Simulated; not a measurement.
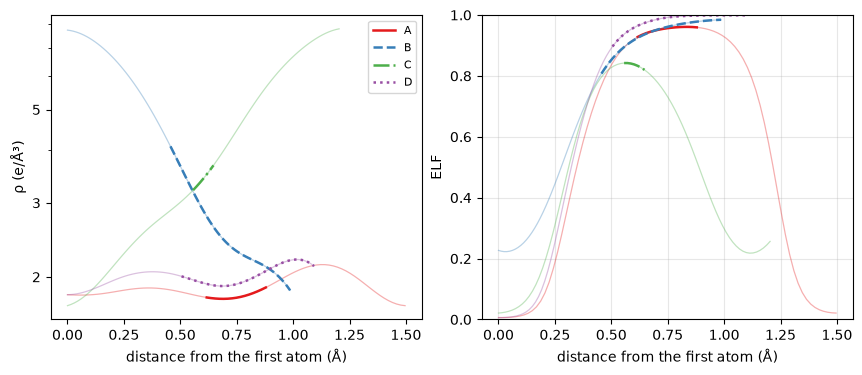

The picture shows: Mg$_{8}$Si$_{4}$H$_{2}$CO (slab). Valence charge density (pseudo) and electron localisation function along straight lines between neighbouring atoms. Thin, pale parts lie inside the atomic spheres.

Relaxed with some atoms held in place (force components of up to 0.6 eV/Å remain on those).

Computed with DFT PBE+D3(BJ), scalar-relativistic, plane waves, PAW.

In a PAW calculation such maps are meaningful between the atoms, not at the nuclei.

**Which curve belongs to which contact (C–C, C–H, C–O and O–H)? The first atom named is at distance zero.**

Curve A: C–C (1.50 Å): the density is about 1.8 e/Å³ at the midpoint; the ELF peaks at about 0.95 between the atoms: a shared electron pair. Curve B: O–H (0.99 Å): the density is about 3.7 e/Å³ at the midpoint; the ELF climbs to about 1 towards the hydrogen, as it does in any bond to H (a covalent bond by its length). Curve C: C–O (1.20 Å): ρ at the midpoint is about 3.4 e/Å³; the ELF peaks at about 0.85 between the atoms (inside overlapping PAW spheres, so only a guide): a multiple bond. Curve D: C–H (1.09 Å): ρ at the midpoint is about 2 e/Å³; the ELF climbs to about 1 towards the hydrogen (an ordinary covalent bond to hydrogen).

Timing: the PBE+D3(BJ) relaxation behind this (32 atoms in its input) took 10 min on 4 threads of AMD EPYC 7R13 (Zen 3), with a peak memory of 4.6 GiB. Launch command: `dft run input.yaml --threads 4 --pin off --max-ram 12288MiB --backend cpu --events-out ev --progress --plain --runs-dir out`. The host was shared with other jobs. The program was a development build.
